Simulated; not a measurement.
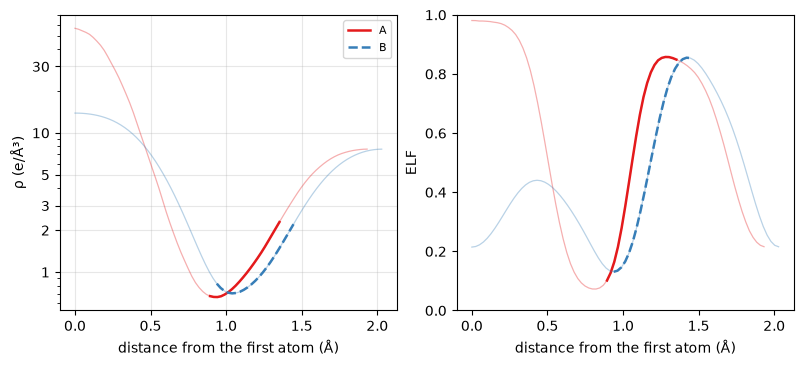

Figure. CoPdO₂. Valence charge density (pseudo) and electron localisation function along straight lines between neighbouring atoms. Thin, pale parts lie inside the atomic spheres.

Space group R-3m (the run itself found Cm); computed pressure about −4 GPa in this cell; Hubbard U of 5.53 eV on Co d and 1.43 eV on Pd d only; the program warned that a starting moment wasn't kept; spin-polarised, but the moments vanished.

Computed with an electronic-structure code, DFT, PAW plane waves, PBE+U.

In a PAW calculation such maps are meaningful between the atoms, not at the nuclei.

Q: Which curve belongs to which contact (Co–O and Pd–O)? The first atom named is at distance zero.

A: Curve A: Co–O (1.93 Å): ρ is about 0.67 e/Å³ halfway; the ELF peaks at about 0.85 in the valence shell of O, 0.7 Å from its nucleus, and is about 0.20 at the midpoint (no shared electron pair shows on this line). Curve B: Pd–O (2.03 Å): the density is about 0.71 e/Å³ at the midpoint; the ELF peaks at about 0.85 in the valence shell of O, 0.6 Å from its nucleus, and is about 0.15 at the midpoint; no localised pair shows between them.

Time and hardware: the run behind this (8 atoms in its input) took 3.1 min on one thread of Intel Xeon 6975P-C (Granite Rapids). Command: `dft run input.yaml --threads 1 --pin off --max-ram 2560MiB --backend cpu --events-out ev --progress --plain --runs-dir out`. The host was shared, so the time is rough. The program was a development build.
